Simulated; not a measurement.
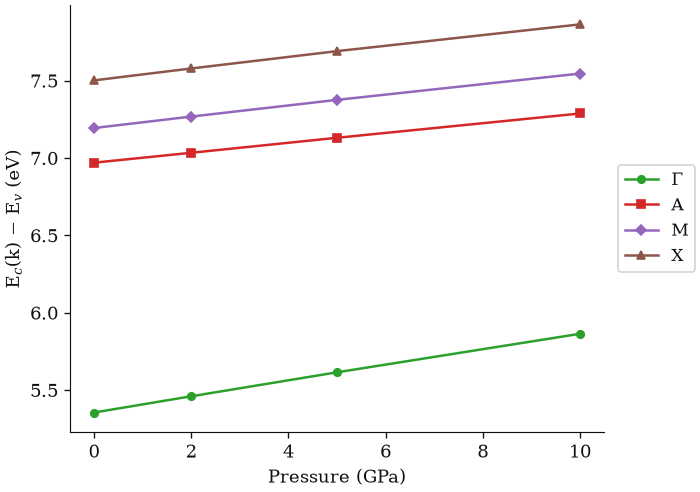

Lowest conduction level at each named k point, counted from the valence-band top at Γ.

System: rutile-type SiO2, space group P4_2/mnm, 6 atoms in the cell. Cell and atoms are relaxed at each pressure; at 0 GPa, a = 4.195 Å, c = 2.678 Å (tetragonal axes). PBEsol, built-in PAW, no spin polarisation, no spin-orbit coupling, 6×6×10 k mesh, 420 eV cutoff, Fermi-Dirac smearing of 0.05 eV.

> How does each level move from 0 GPa to 10 GPa?

Γ rises by 0.51 eV, A rises by 0.32 eV, M rises by 0.35 eV and X rises by 0.36 eV.

> What are the pressure coefficients?

Straight lines through the points have slopes of +51 at Γ, +32 at A, +35 at M and +36 at X (meV per GPa).

> Which of these conduction levels is lowest, and does that change?

The lowest is the one at Γ, over the whole range, so among these points the gap stays direct.

The values:
```csv
pressure,Γ (eV),A (eV),M (eV),X (eV),volume (Å³/atom)
0 GPa,5.35,6.97,7.19,7.50,7.85
2 GPa,5.46,7.03,7.27,7.58,7.80
5 GPa,5.61,7.13,7.37,7.69,7.72
10 GPa,5.86,7.29,7.54,7.86,7.61
```

The PAW data sets were made with another functional. LDA, GGA and most meta-GGA functionals understate gaps. The usual form of SiO2 is α-quartz.

Run times: 4 timed runs behind this (PBEsol cell relaxation; inputs of 6 atoms) took 11 to 12 s of wall time each, on 2 threads of Intel Xeon Platinum 8488C (Sapphire Rapids). Launch command: `dft run input.yaml --threads 2 --pin off --max-ram 5632MiB --backend cpu --events-out ev --progress --plain --runs-dir out`. The hosts were shared, so the times are rough. The program was a development build.
